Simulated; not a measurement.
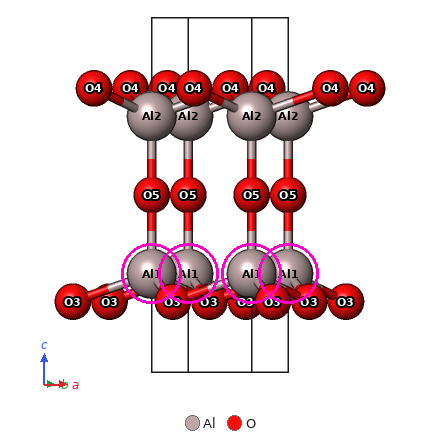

The system is Al2O3 (P-3m1, No. 164; 5 atoms in the cell); the picture shows the reference structure. 
- Atom Al1 is moved over a plane while all other atoms and the cell stay fixed (its periodic images move with it) (x along [1 0 0], y along [1 2 0], z along [0 0 1] of the conventional cell).
- Coordinates scanned: (1) shift of Al1 along the Cartesian direction [1 1 0]; (2) shift of Al1 along z.
- The grid has 5 × 5 points. At 5 points there is no value.
- Points are written as (first, second).
- Energies are in eV per cell, from the lowest grid point.
- The reference cell is the one listed in the database, not relaxed at this level.
- Theory: DFT PBEsol, scalar-relativistic, plane waves, PAW. Settings: cutoff 420 eV, k-mesh 12×12×4 in the order of the run's cell vectors, gaussian smearing 0.05 eV, no spin polarisation.

Its coordinates:

```xyz
5
Lattice="3.0175 0.0000 0.0000 -1.5087 2.6132 0.0000 0.0000 0.0000 7.5746" Properties=species:S:1:pos:R:3 pbc="T T T"
Al    0.0000    0.0000    2.1054
Al    0.0000    0.0000    5.4693
O     0.0000    1.7421    1.5108
O     1.5087    0.8711    6.0638
O     0.0000    0.0000    3.7873
```

Range: shift of Al1 along the Cartesian direction [1 1 0] from −0.30 to 0.30 Å; shift of Al1 along z from −0.30 to 0.30 Å.

What will the energy surface look like?

Answer. The lowest grid point is at (0.00 Å, 0.00 Å). The highest grid point, (0.00 Å, 0.30 Å), lies 2.71 eV above the lowest.

```csv
"second ↓, first →",−0.30,−0.15,0.00,0.15,0.30
0.30,2.49,2.63,2.71,2.61,2.34
0.15,0.90,–,0.51,–,–
0.00,0.80,0.16,0.00,0.12,0.44
−0.15,1.52,–,0.37,–,1.03
−0.30,2.61,1.48,1.19,1.41,2.00
```

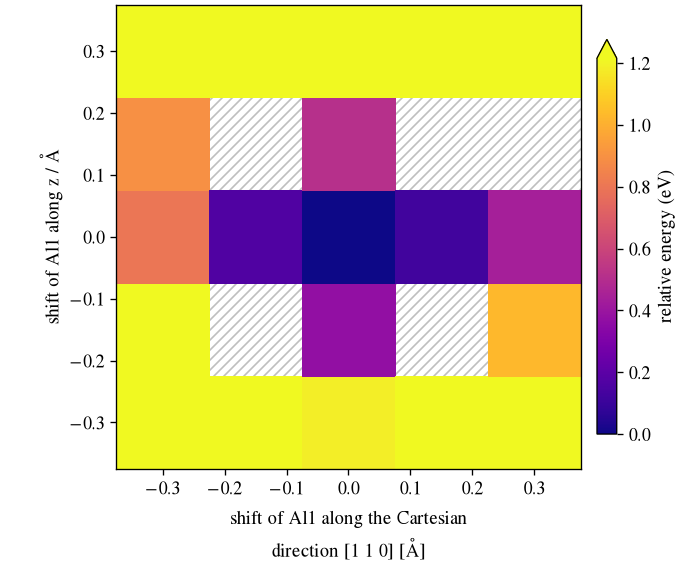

In the figure: one coloured cell a grid point, one colour for all values above the top of the scale, hatched blanks where no value was computed.
